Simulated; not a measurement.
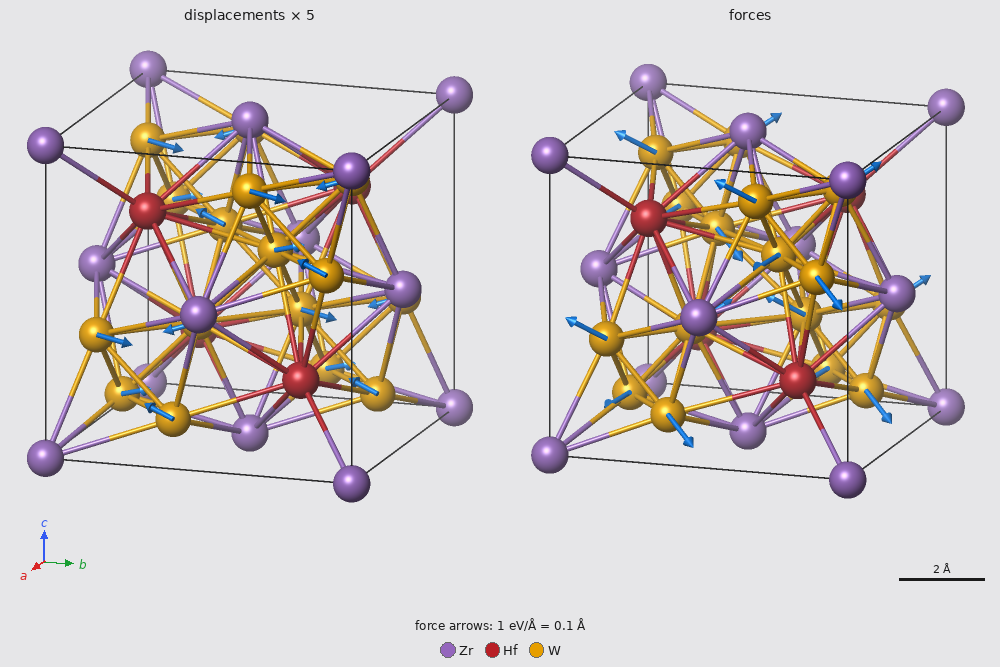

Left: crystalline HfZrW4 (set up in F-43m) in its unrelaxed database cell, with blue arrows for the displacements applied to it (without the part that the change of the cell carries along). Right: the displaced structure with the computed forces. Besides, the cell is strained by −2.7 % along b and −4.2 % across it (volume −10.7 %). Style: ball-and-stick. Shown: the conventional cell (4 times the calculation's cell), slightly off an axis. Lengths and directions refer to the drawn axes.

Method: DFT PBEsol, scalar-relativistic, plane waves, PAW. Settings: plane-wave cutoff 420 eV; k-point mesh 8 × 8 × 8; occupations gaussian; smearing width 0.1 eV; no spin polarisation.

Q: How do the forces relate to the distortion?

A: The W atoms are displaced by 0.18 Å relative to the cell. No relaxation follows. It costs 751 meV per atom. The pressure goes from −4.6 to 43.0 GPa. The principal stresses (compression positive) are 38.5 GPa along b and 45.3 GPa across it. The largest forces, 12 eV/Å, act on 4 W atoms of the calculation's cell. The forces mostly point back along the displacements (cosine −0.93). Both are metals. Some distances before and after: W–W 2.692 → 2.301 to 2.907 Å, W–Zr 3.156 → 2.948 to 3.053 Å, Hf–W 3.156 → 3.014 to 3.183 Å, Hf–Zr 3.297 → 3.175 Å. The space group (tolerance 0.01 Å) goes from F-43m (No. 216) to I-4m2 (No. 119).

Time and hardware: of two timed runs behind this (PBEsol single point; inputs of 6 atoms), the shorter took 25 s of wall time and the longer 40 s, on one thread (processor not recorded). The program was a development build.
